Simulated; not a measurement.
# CsH (Pm-3m): equation of state

Aim: energy against volume of CsH in PBE, for its equilibrium volume and stiffness.

Everything below comes from runs of the program. Logs are shortened: lines on timing, memory, paths and dates and some standing lists are left out, and cuts for length are marked.

### Step 1. Starting point

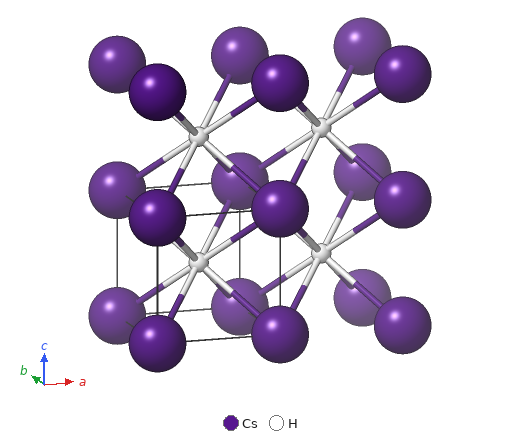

The structure, seen slightly off an axis (caesium purple, hydrogen white).

The cell comes from a database or a generator and needn't be the stable form of this composition.

### Step 2. Single point, PBE, 26.17 Å³/atom (volume scaled by 0.94)

input.yaml

```yaml
crystal:
  lattice:
    - [3.7404599632, 0.0, 0.0]
    - [0.0, 3.7404599632, 0.0]
    - [0.0, 0.0, 3.7404599632]
  atoms:
    - { symbol: Cs, position: [0.0, 0.0, 0.0] }
    - { symbol: H, position: [0.5, 0.5, 0.5] }
hamiltonian:
  xc: pbe
  pseudopotentials: { kind: paw }
kpoints:
  mp_grid: { grid: [7, 7, 7] }
scf:
  occupations: { method: fermi_dirac, width: 0.05 }
output:
  forces: true
  stress: true
  eigenvalues: true
```

Potentials or basis: built-in PAW.

Command:

```
$ dft run input.yaml --threads 1 --pin off --max-ram 2560MiB --backend cpu --events-out ev --progress --plain --runs-dir out
```

The program printed:

```text
Warning: RAYON_NUM_THREADS=1 ignored (pool sized by the plan → 1); use --threads N
Engine: dft, aarch64-unknown-linux-gnu
Pseudopotentials: kind: paw
Pseudopotential: Cs, paw, valence charge 9, recommended cutoff 420 eV (normal), Cs.paw
Pseudopotential: H, paw, valence charge 1, recommended cutoff 420 eV (normal), H.paw
Functional definition: PBE
  parameter kappa = 0.804
  parameter beta = 0.06672455060314922
  exchange = pbe_x(kappa = kappa, mu = beta*pi^2/3)
  correlation = pbe_c(beta = beta)
Crystal: 2 atoms, lattice volume = 52.333 Å³
Basis set: ecut = 420 eV, 1021 PW (Γ), exchange–correlation on 54×54×54 points (8 copies of the dense FFT grid, shifted against one another)
Bands: 9, of which v1, the nominal top of the filled ones, is band 5 counted from 1 (4 counted from 0)
Symmetry: 48 space group operations
Space group: Pm-3m (ITA 221), of the structure as read, at distance tolerance 3.7e-5 Å
k-points: 20 of 343
Non-local potential: Cs, projectors of the file, l = 0: 3, l = 1: 2, l = 2: 2, l = 3: 2
Non-local potential: H, projectors of the file, l = 0: 2, l = 1: 1
PAW form: soft (Blöchl's): semilocal exchange-correlation on the pseudo side does not see the compensation charge
PAW one-centre angular grid: Cs, 194 points (default); XC on 64 Gauss nodes
PAW one-centre angular grid: H, 110 points (default); XC on 64 Gauss nodes
Initial density: superposition of atomic densities (neutral atoms: chi_scale 0, normalization atom), corrected by the library's trained network
Initial wavefunctions: pseudopotential atomic-orbital guess
Functional: x = pbe(κ = 0.804, μ = 0.2195149727645171), c = pbe(β = 0.06672455060314922)
SCF iter   1: F=—  HF=-5686.836740 eV  |F-HF|=—  |Δ(HF+E_count)|=         —  Δρ=1.28e-3  dr2=1.98e-3  ethr=1.77e-3  ⟨swp⟩=6.5  Hψ=1528  notcnv=0
preconditioner: auto → none  [insulator: Δε(μ)=3.159 eV  Ē_g=11.937 eV  σ=0.050 eV  W_gap=1.00  n_scr=6 (ndim 8)  ℏωp=14.5 eV  f_vac=0.000  D(μ)=0.00/eV (n_scr^D=0)  ε∞_Penn≈2.5]
SCF iter   2: F=—  HF=-5686.836894 eV  |F-HF|=—  |Δ(HF+E_count)|=   1.54e-4  Δρ=6.76e-4  dr2=2.19e-4  ethr=1.98e-5  ⟨swp⟩=2.6  Hψ=435  notcnv=0
SCF iter   3: F=—  HF=-5686.836961 eV  |F-HF|=—  |Δ(HF+E_count)|=   6.69e-5  Δρ=3.27e-4  dr2=4.98e-5  ethr=2.19e-6  ⟨swp⟩=1.7  Hψ=236  notcnv=0
SCF iter   4: F=—  HF=-5686.837029 eV  |F-HF|=—  |Δ(HF+E_count)|=   6.85e-5  Δρ=2.36e-5  dr2=4.34e-7  ethr=4.98e-7  ⟨swp⟩=3.0  Hψ=280  notcnv=0
iter 5 did not close the SCF: its close was put off for the readings that it lacked (scf_convergence_deferred on its scf_iter line)
SCF iter   5: F=-5686.837029 eV  HF=-5686.837029 eV  |F-HF|=5.34e-9  |Δ(HF+E_count)|=   5.16e-9  Δρ=6.12e-6  dr2=2.50e-8  ethr=4.34e-9  ⟨swp⟩=2.1  Hψ=266  notcnv=0
SCF iter   6: F=-5686.837029 eV  HF=-5686.837029 eV  |F-HF|=4.13e-10  |Δ(HF+E_count)|=  9.55e-10  Δρ=9.02e-7  dr2=2.44e-10  ethr=2.50e-10  ⟨swp⟩=2.5  Hψ=610  notcnv=0
SCF 1 converged in 6 iterations: F = -5686.837029 eV  dr2 = 2.44e-10
SCF converged after 6 iterations
Free energy (F): -5686.837029 eV
Harris-Foulkes:  -5686.837029 eV  (|F-HF|=4.13e-10)
Internal energy: -5686.837029 eV  (E = F + TS)
E sigma→0 (E₀):  -5686.837029 eV
Fermi energy:    6.162103 eV
--- Per-component energies (eV) ---
  E_band       = -46.253006
  E_kinetic    = 156.083319
  E_local      = -221.789242  (includes V_loc(G=0)·N_el)
  E_nonlocal   = 31.411092
  E_hartree    = 74.043461
  E_xc         = -183.845924
  E_vxc        = -138.825709  (∫ρ·V_xc dr)
  E_paw        = -5067.121357  (= ΣΔE_a)
  E_vpaw       = -21.218272  (= ΣTr[D̂ρ^β])
  E_aug_tail   = -0.001061  (compensation charges beyond the density's cutoff)
  E_ewald      = -475.617317
  E_smearing   = -0.000000  (= −TS)
  E_closure    = 0.000000  (closes the sum)
  Σ components = -5686.837029   (vs F -5686.837029, Δ=0.00e0)
--- Forces (eV/Å), atoms counted from 1 ---
  atom   1  Cs    -0.00000000     0.00000000     0.00000000
  atom   2  H      0.00000000     0.00000000    -0.00000000
  max |Σ_I F_I| component: 2.61e-30 eV/Å
--- Stress (GPa, compression-positive) ---
        1.300124       0.000000       0.000000
        0.000000       1.300124      -0.000000
        0.000000       0.000000       1.300124
  P = ⅓ Tr σ = 1.3001 GPa (13.001 kbar)
--- Band table (eV; the first three rows and the last of 20) ---
  k-point 0: bands = ["-16.9048", "-2.8634", "-2.8634", "-2.8634", "2.8588", "8.2336", "8.2336", "12.5305", "14.7133"]
  k-point 1: bands = ["-16.8699", "-3.2626", "-2.8301", "-2.8301", "3.1902", "8.3591", "8.6639", "11.9192", "13.2399"]
  k-point 2: bands = ["-16.7895", "-4.0192", "-2.7535", "-2.7535", "3.8955", "8.6564", "8.6835", "11.9291", "11.9291"]
  k-point 19: bands = ["-16.3840", "-3.9504", "-3.9343", "-3.9343", "4.5656", "7.7681", "7.7681", "8.3039", "15.1686"]
```

It took 0.81 s on 1 thread of Arm Neoverse V2, shared host; peak memory 0.27 GiB.

Results:

| Property | Result |
| --- | --- |
| Free energy | -5686.8370 eV |
| Pressure | 1.3 GPa |
| Band gap on the k mesh | 3.20 eV, direct |

Caveat: odd divisions of the mesh miss points on the zone boundary, where band edges often lie, so the gap on the mesh can be too wide; spin-orbit coupling is left out, which moves the levels of the heavy elements.

### Step 3. Single point, PBE, 26.72 Å³/atom (volume scaled by 0.96)

Edit input.yaml of step 2 so:

```diff
@@ -2,5 +2,5 @@
   lattice:
-    - [3.7404599632, 0.0, 0.0]
-    - [0.0, 3.7404599632, 0.0]
-    - [0.0, 0.0, 3.7404599632]
+    - [3.7668020984, 0.0, 0.0]
+    - [0.0, 3.7668020984, 0.0]
+    - [0.0, 0.0, 3.7668020984]
   atoms:
@@ -19 +19,5 @@
   eigenvalues: true
+  write_density: true
+  write_potential: true
+  elf: true
+  volumetric_format: npy
```

Potentials or basis: built-in PAW.

Command:

```
$ dft run input.yaml --threads 1 --pin off --max-ram 2560MiB --backend cpu --events-out ev --progress --plain --runs-dir out
```

It took 1 s on 1 thread of Arm Neoverse V2, shared host; peak memory 0.28 GiB.

The run converged. Its results:

| Property | Result |
| --- | --- |
| Free energy | -5686.8448 eV |
| Pressure | 1.0 GPa |
| Band gap on the k mesh | 3.19 eV, indirect (least direct gap 3.20 eV) |

Caveat: odd divisions of the mesh miss points on the zone boundary, where band edges often lie, so the gap on the mesh can be too wide; spin-orbit coupling is left out, which moves the levels of the heavy elements.

### Step 4. Single point, PBE, 27.28 Å³/atom (volume scaled by 0.98)

input.yaml

```yaml
crystal:
  lattice:
    - [3.7927808649, 0.0, 0.0]
    - [0.0, 3.7927808649, 0.0]
    - [0.0, 0.0, 3.7927808649]
  atoms:
    - { symbol: Cs, position: [0.0, 0.0, 0.0] }
    - { symbol: H, position: [0.5, 0.5, 0.5] }
hamiltonian:
  xc: pbe
  pseudopotentials: { kind: paw }
kpoints:
  mp_grid: { grid: [7, 7, 7] }
scf:
  occupations: { method: fermi_dirac, width: 0.05 }
output:
  forces: true
  stress: true
  eigenvalues: true
```

Command:

```
$ dft run input.yaml --threads 1 --pin off --max-ram 2560MiB --backend cpu --events-out ev --progress --plain --runs-dir out
```

Wall time 0.83 s (1 thread of Arm Neoverse V2, shared host); peak memory 0.27 GiB.

Results (log left out):

| Item | Value |
| --- | --- |
| Free energy | -5686.8503 eV |
| Pressure | 0.6 GPa |
| Band gap on the k mesh | 3.13 eV, indirect (least direct gap 3.20 eV) |

Caveat: odd divisions of the mesh miss points on the zone boundary, where band edges often lie, so the gap on the mesh can be too wide; spin-orbit coupling is left out, which moves the levels of the heavy elements.

### Step 5. Single point, PBE, 27.84 Å³/atom

Edit input.yaml of step 4 so:

```diff
@@ -2,5 +2,5 @@
   lattice:
-    - [3.7927808649, 0.0, 0.0]
-    - [0.0, 3.7927808649, 0.0]
-    - [0.0, 0.0, 3.7927808649]
+    - [3.81840854, 0.0, 0.0]
+    - [0.0, 3.81840854, 0.0]
+    - [0.0, 0.0, 3.81840854]
   atoms:
```

Command:

```
$ dft run input.yaml --threads 1 --pin off --max-ram 2560MiB --backend cpu --events-out ev --progress --plain --runs-dir out
```

Run time: 0.83 s. Hardware: 1 thread of Arm Neoverse V2, shared host; peak memory 0.28 GiB.

Results (log left out):

```yaml
Free_energy: -5686.8538 eV
Pressure: 0.4 GPa
Band_gap_on_the_k_mesh: 3.07 eV, indirect (least direct gap 3.18 eV)
```

Caveat: odd divisions of the mesh miss points on the zone boundary, where band edges often lie, so the gap on the mesh can be too wide; spin-orbit coupling is left out, which moves the levels of the heavy elements.

### Step 6. Single point, PBE, 28.39 Å³/atom (volume scaled by 1.02)

Edit input.yaml of step 5 so:

```diff
@@ -2,5 +2,5 @@
   lattice:
-    - [3.81840854, 0.0, 0.0]
-    - [0.0, 3.81840854, 0.0]
-    - [0.0, 0.0, 3.81840854]
+    - [3.8436967507, 0.0, 0.0]
+    - [0.0, 3.8436967507, 0.0]
+    - [0.0, 0.0, 3.8436967507]
   atoms:
@@ -19 +19,5 @@
   eigenvalues: true
+  write_density: true
+  write_potential: true
+  elf: true
+  volumetric_format: npy
```

Potentials or basis: built-in PAW.

Command:

```
$ dft run input.yaml --threads 1 --pin off --max-ram 2560MiB --backend cpu --events-out ev --progress --plain --runs-dir out
```

It took 1 s on 1 thread of Arm Neoverse V2, shared host; peak memory 0.28 GiB.

Results (log left out):

* Free energy: -5686.8554 eV
* Pressure: 0.1 GPa
* Band gap on the k mesh: 3.02 eV, indirect (least direct gap 3.16 eV)

Caveat: odd divisions of the mesh miss points on the zone boundary, where band edges often lie, so the gap on the mesh can be too wide; spin-orbit coupling is left out, which moves the levels of the heavy elements.

### Step 7. Single point, PBE, 28.95 Å³/atom (volume scaled by 1.04)

Edit input.yaml of step 6 so:

```diff
@@ -2,5 +2,5 @@
   lattice:
-    - [3.8436967507, 0.0, 0.0]
-    - [0.0, 3.8436967507, 0.0]
-    - [0.0, 0.0, 3.8436967507]
+    - [3.8686565199, 0.0, 0.0]
+    - [0.0, 3.8686565199, 0.0]
+    - [0.0, 0.0, 3.8686565199]
   atoms:
```

Command:

```
$ dft run input.yaml --threads 1 --pin off --max-ram 2560MiB --backend cpu --events-out ev --progress --plain --runs-dir out
```

Wall time 1.1 s (1 thread of Arm Neoverse V2, shared host); peak memory 0.28 GiB.

It converged, with:

```yaml
Free_energy: -5686.8553 eV
Pressure: -0.1 GPa
Band_gap_on_the_k_mesh: 2.97 eV, indirect (least direct gap 3.13 eV)
```

Caveat: odd divisions of the mesh miss points on the zone boundary, where band edges often lie, so the gap on the mesh can be too wide; spin-orbit coupling is left out, which moves the levels of the heavy elements.

### Step 8. Single point, PBE, 29.51 Å³/atom (volume scaled by 1.06)

input.yaml

```yaml
crystal:
  lattice:
    - [3.8932983086, 0.0, 0.0]
    - [0.0, 3.8932983086, 0.0]
    - [0.0, 0.0, 3.8932983086]
  atoms:
    - { symbol: Cs, position: [0.0, 0.0, 0.0] }
    - { symbol: H, position: [0.5, 0.5, 0.5] }
hamiltonian:
  xc: pbe
  pseudopotentials: { kind: paw }
kpoints:
  mp_grid: { grid: [7, 7, 7] }
scf:
  occupations: { method: fermi_dirac, width: 0.05 }
output:
  forces: true
  stress: true
  eigenvalues: true
```

Command:

```
$ dft run input.yaml --threads 1 --pin off --max-ram 2560MiB --backend cpu --events-out ev --progress --plain --runs-dir out
```

Run time: 0.86 s. Hardware: 1 thread of Arm Neoverse V2, shared host; peak memory 0.28 GiB.

It converged, with:

| Item | Value |
| --- | --- |
| Free energy | -5686.8537 eV |
| Pressure | -0.3 GPa |
| Band gap on the k mesh | 2.92 eV, indirect (least direct gap 3.11 eV) |

Caveat: odd divisions of the mesh miss points on the zone boundary, where band edges often lie, so the gap on the mesh can be too wide; spin-orbit coupling is left out, which moves the levels of the heavy elements.

### Step 9. Equation of state, PBE

Potentials or basis: built-in PAW.

No new run: the results of the series are fitted here.

Results:

```yaml
Equilibrium_volume: 28.65 Å³/atom
Bulk_modulus: 11.7 GPa
Pressure_derivative_of_the_bulk_modulus: 4.4
```

Energy against volume, from the lowest point:
```tsv
volume (Å³/atom)	energy (meV/atom)
26.166	9.17
26.723	5.28
27.280	2.53
27.837	0.80
28.393	0.00
28.950	0.04
29.507	0.81
```

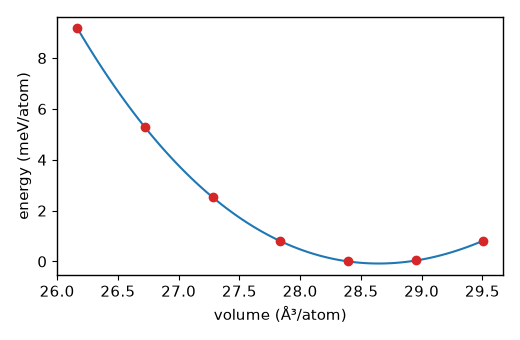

Energy against volume with the fitted curve.

The run has no spin-orbit coupling, so splittings on Cs are missing. PBE usually gives volumes a little too large and moduli too small.
